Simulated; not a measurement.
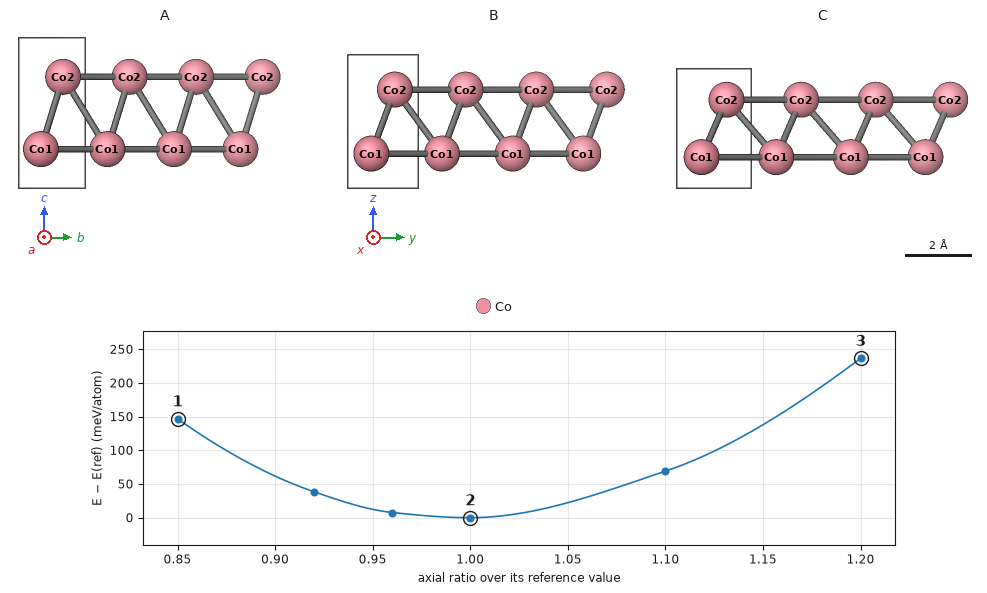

A scan of solid Co (P-3m1): the ratio of the cell's length along z to its lengths across, counted as 1 for the reference, is changed at fixed volume (a c/a path), with the atoms kept at their fractional coordinates. x, y and z are the Cartesian axes of the input. The frames are shuffled; the numbered points of the plot belong to them. Style: ball-and-stick. Shown: the cell of the calculation, repeated 4 × 4 × 1 with one cell outlined, along the a axis.

Method: DFT PBE, scalar-relativistic, plane waves, PAW. Set-up: plane-wave cutoff 420 eV; k-point mesh 24 × 24 × 14; occupations gaussian; smearing width 0.15 eV; collinear spin. Energies (free energies at the smearing named) are counted from the cell as listed in its source, which wasn't relaxed.

**Match the frames to the points.**

Point 1 is frame C (the relative ratio 0.85, 146.8 meV/atom); 2 is frame B (the relative ratio 1.00, 0.0 meV/atom); 3 is frame A (the relative ratio 1.20, 236.5 meV/atom). Of the computed points the lowest is at the relative ratio 1.00, 0.0 meV/atom. At the ends of the scan the energy is 146.8 meV/atom (0.85) and 236.5 meV/atom (1.20). The distortion keeps the space group P-3m1. At the relative ratio 1.20 the cell of the drawing goes a 2.487 → 2.341 Å, b 2.487 → 2.341 Å, c 4.063 → 4.588 Å.

Time and hardware: 6 of the runs behind this (PBE single point; inputs of 2 atoms) took 43 to 55 s of wall time each (median 49 s), on one thread of Intel Xeon Platinum 8488C (Sapphire Rapids). Launch command: `dft run input.yaml --threads 1 --pin off --max-ram 2560MiB --backend cpu --events-out ev --progress --plain --runs-dir out`. The hosts were shared, so the times are rough. The program was a development build.
